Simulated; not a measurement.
# SiS2 (I-42d) in the unnamed code: band structure with HSE06

Aim: the band structure of SiS2 with HSE06.

All numbers are computed with the unnamed code; they aren't measurements. Logs are shortened: lines on timing, memory, paths and dates and some standing lists are left out, and cuts for length are marked.

## (1) Starting point

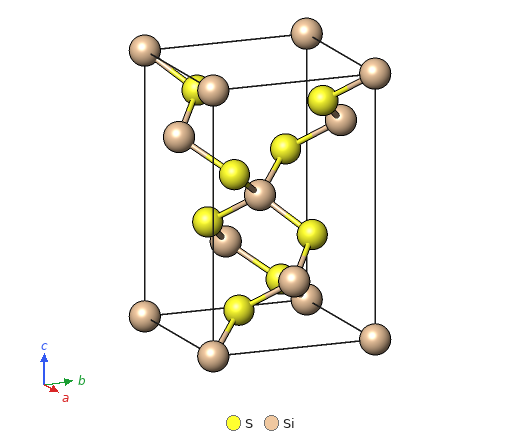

The structure, seen slightly off an axis (sulfur yellow, silicon light orange).

The cell comes from a database or a generator and needn't be the stable form of this composition.

## (2) Band structure, HSE06

Contents of input:

```
crystal:
  lattice:
    - [-2.7796146958, 2.7796146958, 4.3369798791]
    - [2.7796146958, -2.7796146958, 4.3369798791]
    - [2.7796146958, 2.7796146958, -4.3369798791]
  atoms:
    - { symbol: S, position: [0.65798887, 0.625, 0.53298887] }
    - { symbol: S, position: [0.375, 0.90798887, 0.03298887] }
    - { symbol: S, position: [0.875, 0.34201113, 0.96701113] }
    - { symbol: S, position: [0.09201113, 0.125, 0.46701113] }
    - { symbol: Si, position: [0.0, 0.0, 0.0] }
    - { symbol: Si, position: [0.75, 0.25, 0.5] }
hamiltonian:
  xc: hse06
  pseudopotentials: { kind: paw }
kpoints:
  mp_grid: { grid: [6, 6, 6] }
  band_path:
    path:
      - [[0.0, 0.0, 0.0], [0.0, 0.0, 0.5], [-0.2053829502, 0.2053829502, 0.5], [-0.3526914751, 0.3526914751, 0.3526914751], [0.0, 0.0, 0.0], [0.5, 0.5, -0.5], [0.3526914751, 0.6473085249, -0.3526914751], [0.0, 0.5, 0.0], [0.25, 0.25, 0.25], [0.5, 0.5, -0.2053829502], [0.5, 0.5, -0.5]]
      - [[0.0, 0.0, 0.5], [0.25, 0.25, 0.25]]
    npoints: 4
scf:
  occupations: { method: fermi_dirac, width: 0.05 }
  n_extra_bands: 15
output:
  forces: true
  stress: true
  eigenvalues: true
  fatbands: false
  write_density: true
  write_potential: true
  elf: true
  volumetric_format: npy
```

Potentials or basis: unnamed-code PAW.

The log of the run:

```text
Warning: output.stress: scf.convergence.dr2_threshold = 1e-7 eV (the SCF's general default) is looser than the 6e-10 eV advised for a printed stress (1e-10 eV for each atom of the cell: 6). What an SCF threshold leaves in a stress goes as its square root, and in the free energy as the threshold itself, and one threshold admits the most on a small cell: of the crystals measured, under no hybrid functional and no lock of the moments, on runs that ended without the residual-converged pass, on stresses that held no estimate of that error, the worst erred by over 100 MPa in a component at 1e-7 eV an atom and by under 5 at 1e-10. Set scf.convergence.dr2_threshold to 6e-10 eV or tighter. The threshold is an SCF's pass mark: one that does not reach it within its budget of iterations ends unconverged, or closes short of it on a stop that the run arms, and scf.convergence.dr2_threshold's page says what that costs each kind of run
Warning: output.stress: scf.exx.energy_threshold = 1e-6 eV is looser than the 6e-8 eV advised for a stress under a hybrid functional (1e-8 eV for each atom of the cell: 6). Every SCF of the exchange loop can meet its threshold on dr2 while the loop round them stops early: no threshold on dr2 bounds what that leaves in the stress. Set scf.exx.energy_threshold to 6e-8 eV or tighter. The threshold is the loop's pass mark: a loop that does not reach it within its budget of cycles ends unconverged, and scf.exx.energy_threshold's page has the law
scf.n_extra_bands = 15 over 16 filled bands (N_el = 32.0): the run solves 31 bands
GPUs: using 1 of 1 available (devices: 1).
Engine: dft, x86_64-unknown-linux-gnu
Pseudopotentials: kind: paw
Pseudopotential: S, paw, valence charge 6, recommended cutoff 420 eV (normal), S.paw
Pseudopotential: Si, paw, valence charge 4, recommended cutoff 420 eV (normal), Si.paw
Functional definition: HSE06
  parameter a = 0.25
  parameter omega = 0.11/bohr
  exchange = pbe_x - a*pbe_x_sr(omega) + a*exact_x_sr(omega)
  correlation = pbe_c
device memory: the entry about to start is reckoned to put 1.6 GiB on a device that reports 72.0 GiB free (of which the cap on the GPU budget leaves the run 18.0 GiB)
GPU FFT provider: cuFFT
GPU libraries: cuBLAS 13.8.2, cuFFT 12.4.0, cuSOLVER 12.3.4
Crystal: 6 atoms, lattice volume = 134.034 Å³
Basis set: ecut = 420 eV, 2631 PW (Γ), exchange–correlation on 80×80×80 points (8 copies of the dense FFT grid, shifted against one another)
Bands: 31, of which v1, the nominal top of the filled ones, is band 16 counted from 1 (15 counted from 0)
Symmetry: 8 space group operations
Space group: I-42d (ITA 122), of the structure as read, at distance tolerance 5.1e-5 Å
k-points: 30 of 216 (time reversal used)
Non-local potential: S, projectors of the file, l = 0: 2, l = 1: 2, l = 2: 2
Non-local potential: Si, projectors of the file, l = 0: 2, l = 1: 2, l = 2: 2
PAW form: soft (Blöchl's): semilocal exchange-correlation on the pseudo side does not see the compensation charge
PAW frozen core: S, regenerated for the run's functional, and the local potential with it (the file was generated under x = pbe(κ = 0.804, μ = 0.2195149727645171), c = pbe(β = 0.06672455060314922))
PAW frozen core: Si, regenerated for the run's functional, and the local potential with it (the file was generated under x = pbe(κ = 0.804, μ = 0.2195149727645171), c = pbe(β = 0.06672455060314922))
PAW one-centre angular grid: S, 110 points (default); XC on 64 Gauss nodes
PAW one-centre angular grid: Si, 110 points (default); XC on 64 Gauss nodes
Initial density: superposition of atomic densities (neutral atoms: chi_scale 0, normalization atom), corrected by the library's trained network
Initial wavefunctions: pseudopotential atomic-orbital guess
GPU buffer pool allocated for 64000 grid points (all kernels)
GPU transforms: local potential and band sums: pruned to the plane-wave sphere, on 40×40×40
Functional: x = pbe(κ = 0.804, μ = 0.2195149727645171), c = pbe(β = 0.06672455060314922), warm-up for x = pbe(κ = 0.804, μ = 0.2195149727645171) + 0.25 (exact − pbe) at short range (hse, ω = 0.20786987370883472 Å⁻¹), c = pbe(β = 0.06672455060314922); HSE06 as pw.x's `hse` composes it (authors' and Libxc's form: `xc: wpbeh`)
SCF iter   1: F=—  HF=-4883.609829 eV  |F-HF|=—  |Δ(HF+E_count)|=         —  Δρ=1.31e-3  dr2=1.63e-3  ethr=1.77e-3  ⟨swp⟩=12.3  Hψ=5375  notcnv=0
preconditioner: auto → none  [insulator: Δε(μ)=3.190 eV  Ē_g=12.415 eV  σ=0.050 eV  W_gap=1.00  n_scr=14 (ndim 8)  ℏωp=18.1 eV  f_vac=0.000  D(μ)=0.00/eV (n_scr^D=0)]
SCF iter   2: F=-4883.608440 eV  HF=-4883.607974 eV  |F-HF|=4.66e-4  |Δ(HF+E_count)|=   1.85e-3  Δρ=6.04e-4  dr2=2.82e-4  ethr=5.08e-6  ⟨swp⟩=4.5  Hψ=2352  notcnv=0  defer=3
SCF 1 stopped early in 2 iterations: F = -4883.608440 eV  dr2 = 2.82e-4
device memory: the entry about to start is reckoned to put 2.0 GiB (of the 2.2 GiB reckoned in all, the device holds 0.2 GiB already) on a device that reports 71.8 GiB free (of which the cap on the GPU budget leaves the run 17.8 GiB)
GPU FFT provider: cuFFT
GPU libraries: cuBLAS 13.8.2, cuFFT 12.4.0, cuSOLVER 12.3.4
Initial density: handed on by an earlier stage of this run
Initial wavefunctions: those handed on with the density
GPU buffer pool allocated for 64000 grid points (all kernels)
GPU transforms: local potential and band sums: pruned to the plane-wave sphere, on 40×40×40
Functional: x = pbe(κ = 0.804, μ = 0.2195149727645171) + 0.25 (exact − pbe) at short range (hse, ω = 0.20786987370883472 Å⁻¹), c = pbe(β = 0.06672455060314922); HSE06 as pw.x's `hse` composes it (authors' and Libxc's form: `xc: wpbeh`)
Exchange kernel: α = 0.2500, screened, ω = 0.2079 Å⁻¹, Wigner–Seitz truncation, v(0) = 1046.9320 eV·Å³, q-mesh 6×6×6, nearest image of the exchange supercell L = 33.36 Å, pair-density grid 24×24×24, without the augmentation charges, whose exchange is taken in its separable form by FFT convolution over the k-point mesh (sized by the pseudopotential files, 32×32×32 at the most), smooth part of the exact exchange by density-matrix convolution in up to 6.86 GiB of GPU memory as planned if the GPU has room (build and FFT work areas not counted)
Frozen-core exchange: fock
SCF iter   1: F=—  HF=-4886.904512 eV  |F-HF|=—  |Δ(HF+E_count)|=         —  Δρ=4.10e-3  dr2=3.33e-2  ethr=8.80e-6  ⟨swp⟩=8.9  Hψ=4562  notcnv=0
preconditioner: auto → none  [insulator: Δε(μ)=4.206 eV  Ē_g=14.122 eV  σ=0.050 eV  W_gap=1.00  n_scr=14 (ndim 8)  ℏωp=18.1 eV  f_vac=0.000  D(μ)=0.00/eV (n_scr^D=0)]
SCF iter   2: F=—  HF=-4886.893286 eV  |F-HF|=—  |Δ(HF+E_count)|=   1.12e-2  Δρ=1.77e-3  dr2=4.16e-3  ethr=8.80e-6  ⟨swp⟩=4.0  Hψ=2868  notcnv=0
SCF iter   3: F=—  HF=-4886.901846 eV  |F-HF|=—  |Δ(HF+E_count)|=   8.56e-3  Δρ=1.12e-3  dr2=1.28e-3  ethr=8.80e-6  ⟨swp⟩=3.2  Hψ=1674  notcnv=0  defer=2
iter 4 solved again at ethr=3.24e-7 eV; its pass at ethr=3.78e-6 eV (dr2=1.04e-4 eV) is discarded
SCF iter   4: F=—  HF=-4886.901481 eV  |F-HF|=—  |Δ(HF+E_count)|=   3.64e-4  Δρ=3.69e-4  dr2=1.44e-4  ethr=3.24e-7  ⟨swp⟩=2.2  Hψ=2884  notcnv=0
SCF iter   5: F=—  HF=-4886.901652 eV  |F-HF|=—  |Δ(HF+E_count)|=   1.71e-4  Δρ=1.09e-4  dr2=3.04e-5  ethr=3.24e-7  ⟨swp⟩=2.7  Hψ=1444  notcnv=0  defer=1
SCF iter   6: F=-4886.901645 eV  HF=-4886.901645 eV  |F-HF|=6.89e-7  |Δ(HF+E_count)|=   7.20e-6  Δρ=2.07e-5  dr2=1.11e-6  ethr=7.33e-8  ⟨swp⟩=3.9  Hψ=1989  notcnv=0  defer=1
SCF 2 stopped early in 6 iterations: F = -4886.901645 eV  dr2 = 1.11e-6
  Residual-converged pass: ⟨swp⟩=4.0  Hψ=2148  notcnv=0  max |occ|·‖R‖ = 6.5e-6 eV (tolerance 6.7e-6 eV)  dr2=1.14e-6  dr2_onsite=1.94e-8  max |Δocc| = 0.0e0
hybrid outer 1: dexx = +1.026e-2 eV, tail = 7.29e-6 eV
GPU FFT provider: cuFFT
GPU libraries: cuBLAS 13.8.2, cuFFT 12.4.0, cuSOLVER 12.3.4
GPU buffer pool allocated for 64000 grid points (all kernels)
GPU transforms: local potential and band sums: pruned to the plane-wave sphere, on 40×40×40
Exchange kernel: α = 0.2500, screened, ω = 0.2079 Å⁻¹, Wigner–Seitz truncation, v(0) = 1046.9320 eV·Å³, q-mesh 6×6×6, nearest image of the exchange supercell L = 33.36 Å, pair-density grid 24×24×24, without the augmentation charges, whose exchange is taken in its separable form by FFT convolution over the k-point mesh (sized by the pseudopotential files, 32×32×32 at the most), smooth part of the exact exchange by density-matrix convolution in up to 6.86 GiB of GPU memory as planned if the GPU has room (build and FFT work areas not counted)
Frozen-core exchange: fock
SCF iter   1: F=—  HF=-4886.901571 eV  |F-HF|=—  |Δ(HF+E_count)|=         —  Δρ=1.79e-5  dr2=3.37e-7  ethr=1.14e-7  ⟨swp⟩=7.3  Hψ=3094  notcnv=0
preconditioner: auto → none  [insulator: Δε(μ)=4.211 eV  Ē_g=14.134 eV  σ=0.050 eV  W_gap=1.00  n_scr=14 (ndim 8)  ℏωp=18.1 eV  f_vac=0.000  D(μ)=0.00/eV (n_scr^D=0)]
SCF iter   2: F=—  HF=-4886.901571 eV  |F-HF|=—  |Δ(HF+E_count)|=   8.24e-8  Δρ=7.11e-6  dr2=2.85e-8  ethr=8.02e-10  ⟨swp⟩=3.0  Hψ=1833  notcnv=0
SCF iter   3: F=—  HF=-4886.901571 eV  |F-HF|=—  |Δ(HF+E_count)|=   8.49e-8  Δρ=1.38e-6  dr2=7.16e-9  ethr=5.39e-11  ⟨swp⟩=6.0  Hψ=2578  notcnv=0  defer=28
SCF iter   4: F=-4886.901571 eV  HF=-4886.901571 eV  |F-HF|=2.73e-12  |Δ(HF+E_count)|=   2.24e-9  Δρ=9.77e-8  dr2=4.49e-11  ethr=2.04e-11  ⟨swp⟩=3.3  Hψ=1793  notcnv=0  defer=2
SCF 3 converged in 4 iterations: F = -4886.901571 eV  dr2 = 4.49e-11
  Residual-converged pass: ⟨swp⟩=3.0  Hψ=1765  notcnv=0  max |occ|·‖R‖ = 6.9e-7 eV (tolerance 7.7e-7 eV)  dr2=4.48e-11  dr2_onsite=9.62e-13  max |Δocc| = 0.0e0
hybrid outer 2: dexx = +1.147e-7 eV, tail = 1.49e-9 eV, Δε = 6.16e-4 eV (about 9.60e-6 eV left of the loop's levels), ΔF = 1.27e-3 eV/Å (tail 1.26e-4)
device memory: the entry about to start is reckoned to put 0.9 GiB on a device that reports 71.9 GiB free (of which the cap on the GPU budget leaves the run 18.0 GiB)
NSCF: frozen V_eff on 46 k-points, pencils in batches of 32, up to order 140
hybrid SCF converged: 2 outer / 10 inner (+2 warm-up), last move |dexx| = 1.15e-7 eV, tail = 1.49e-9 eV
Stability not checked: this state was not tested for a lower state beside it, because the functional holds exact exchange (a hybrid, or Hartree-Fock), whose exchange loop this test does not read (fock_operator; see scf.lower_state_search)
Free energy (F): -4886.901571 eV
Frozen-core exchange: fock
Harris-Foulkes:  -4886.901571 eV  (|F-HF|=2.73e-12)
Internal energy: -4886.901571 eV  (E = F + TS)
E sigma→0 (E₀):  -4886.901571 eV
Fermi energy:    4.967042 eV
--- Per-component energies (eV) ---
  E_band       = -91.215529
  E_kinetic    = 512.350077
  E_local      = -706.012083  (includes V_loc(G=0)·N_el)
  E_nonlocal   = 161.809529
  E_hartree    = 223.135009
  E_xc         = -402.723912
  E_vxc        = -358.516138  (∫ρ·V_xc dr)
  E_exx        = -57.069573  (= α·E_x^exact, valence–valence)
  E_paw        = -3469.570069  (= ΣΔE_a)
  E_vpaw       = -32.977922  (= ΣTr[D̂ρ^β])
  E_aug_tail   = 0.000017  (compensation charges beyond the density's cutoff)
  E_ewald      = -1148.328938
  E_core_change = -0.491627  (= ΣΔE_core)
  E_smearing   = -0.000000  (= −TS)
  E_closure    = -0.000000  (closes the sum)
  Σ components = -4886.901571   (vs F -4886.901571, Δ=0.00e0)
--- Forces (eV/Å), atoms counted from 1 ---
  atom   1  S      0.00000000     0.04056990     0.00000000
  atom   2  S      0.04056990    -0.00000000     0.00000000
  atom   3  S     -0.04056990     0.00000000    -0.00000000
  atom   4  S      0.00000000    -0.04056990     0.00000000
  atom   5  Si     0.00000000     0.00000000    -0.00000000
  atom   6  Si     0.00000000     0.00000000     0.00000000
  max |Σ_I F_I| component: 9.89e-17 eV/Å
--- Stress (GPa, compression-positive) ---
        0.096918      -0.000000       0.000000
       -0.000000       0.096918      -0.000000
        0.000000      -0.000000       0.176033
  P = ⅓ Tr σ = 0.1233 GPa (1.233 kbar)
--- Band table (eV; the first three rows and the last of 30) ---
  k-point 0: bands = ["-12.7172", "-10.1492", "-10.1492", "-9.6123", "-6.2340", "-2.3619", "-2.3619", "-1.5252", "-1.4568", "-0.5925", "0.9561", "1.3886", "1.3886", "2.3277", "2.3277", "2.6804", "7.0199", "8.2432", "8.3963", "9.7300", "9.7300", "10.3903", "11.6074", "11.6074", "11.8612", "12.5263", "13.3741", "13.5185", "13.7760", "15.0533", "15.1103"]
  k-point 1: bands = ["-12.5688", "-10.3854", "-10.1871", "-9.7052", "-5.9730", "-2.9737", "-2.1792", "-1.2919", "-0.8120", "-0.7093", "1.1858", "1.3894", "1.4753", "1.9364", "2.2217", "2.4170", "7.3665", "8.5515", "8.7450", "9.4902", "9.7842", "10.4862", "11.0195", "11.1244", "12.2466", "12.5982", "12.8318", "13.4543", "14.0894", "14.1562", "14.7833"]
  k-point 2: bands = ["-12.1529", "-10.9208", "-10.2326", "-9.9475", "-5.3416", "-3.7757", "-1.6829", "-1.0758", "-0.8732", "0.0111", "0.6324", "1.3552", "1.8696", "1.9369", "2.2390", "2.3669", "7.7915", "8.1621", "8.7788", "9.1612", "9.8051", "9.8969", "10.4957", "11.6616", "11.8252", "12.7039", "12.8208", "12.9907", "13.9185", "14.4009", "14.8692"]
  k-point 29: bands = ["-11.5352", "-11.5352", "-10.2617", "-10.2617", "-4.2216", "-4.2216", "-1.4537", "-1.4537", "0.5074", "0.5074", "0.8198", "0.8198", "0.8329", "0.8329", "2.6236", "2.6236", "7.4877", "7.4877", "7.5523", "7.5523", "10.0476", "10.0476", "11.2884", "11.2884", "12.1393", "12.1393", "13.8671", "13.8671", "15.0605", "15.0605", "15.4387"]
```

Wall time 2.7 min (1 × NVIDIA H100 80GB HBM3 with 2 threads of AMD EPYC 7R13 (Zen 3), shared host); peak memory 4.1 GiB.

Results:

| Property | Result |
| --- | --- |
| Free energy | -4886.9016 eV |
| Pressure | 0.1 GPa |
| Largest force | 0.041 eV/Å |
| Band gap on the k mesh | 4.21 eV, indirect (least direct gap 4.34 eV) |
| Band gap along the path | 4.22 eV, indirect (least direct gap 4.34 eV) |

Forces in eV/Å, atoms in the order of the input:
```
S    0.000  0.041  0.000
S    0.041  0.000  0.000
S   -0.041  0.000  0.000
S    0.000 -0.041  0.000
Si   0.000  0.000  0.000
Si   0.000  0.000  0.000
```

Levels at the corners of the path, in eV from the valence-band top:
```
point  band 13  band 14  band 15  band 16  band 17  band 18  band 19  band 20
    Γ    -1.42    -0.48    -0.48    -0.12     4.22     5.44     5.59     6.93
    X    -0.76    -0.76    -0.23    -0.23     4.97     4.97     5.89     5.89
    Y    -0.92    -0.92    -0.23    -0.23     4.92     4.92     5.97     5.97
    S    -1.72    -0.78    -0.54     0.00     4.46     5.01     5.23     5.97
    Γ    -1.42    -0.48    -0.48    -0.12     4.22     5.44     5.59     6.93
    Z    -1.97    -1.97    -0.18    -0.18     4.68     4.68     4.75     4.75
   S1    -1.72    -0.78    -0.54     0.00     4.46     5.01     5.23     5.97
    N    -1.05    -0.99    -0.30    -0.22     4.92     5.68     5.77     6.15
    P    -0.58    -0.58    -0.51    -0.51     5.07     5.07     5.71     5.71
   Y1    -0.92    -0.92    -0.23    -0.23     4.92     4.92     5.97     5.97
    Z    -1.97    -1.97    -0.18    -0.18     4.68     4.68     4.75     4.75
    X    -0.76    -0.76    -0.23    -0.23     4.97     4.97     5.89     5.89
    P    -0.58    -0.58    -0.51    -0.51     5.07     5.07     5.71     5.71
```

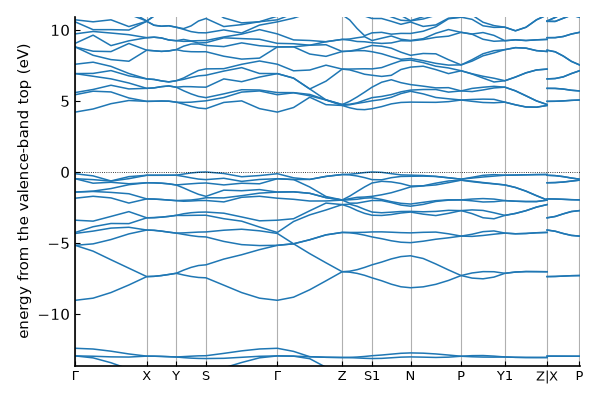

Bands along the path. Deeper bands lie below the picture.

Axes a, b and c in the maps are those of the conventional cell.

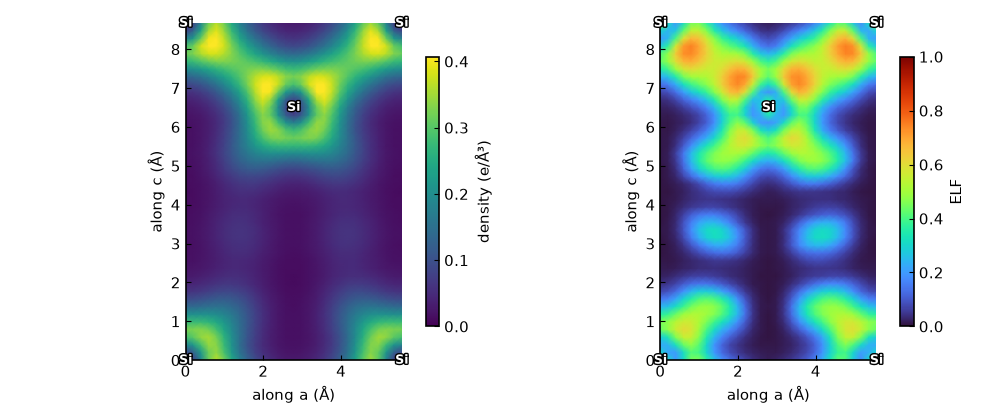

Density (left) and ELF (right) in the ac plane at y = 0.000 (fractional), which holds Si. Only atoms in the plane are labelled. Both are smooth PAW fields of the valence electrons: close to the nuclei they are not physical.

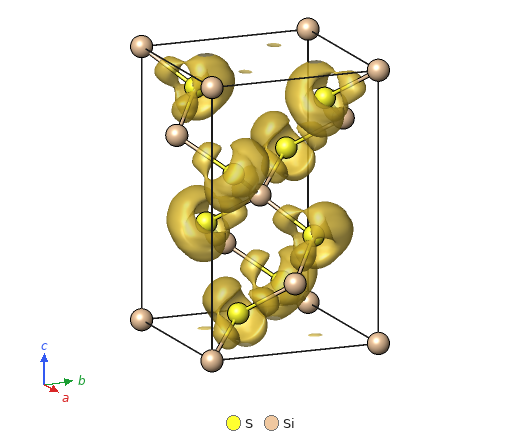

Surface of ELF = 0.84, just under the lower of the main maxima, in one cell; it is cut at the cell's faces.

Maxima of ELF: 0.94 beside S, off the lines to its neighbours, 0.9 Å from S; 0.90 on the Si–S line, 1.0 Å from Si.

Caveat: the thresholds are loose for stress.
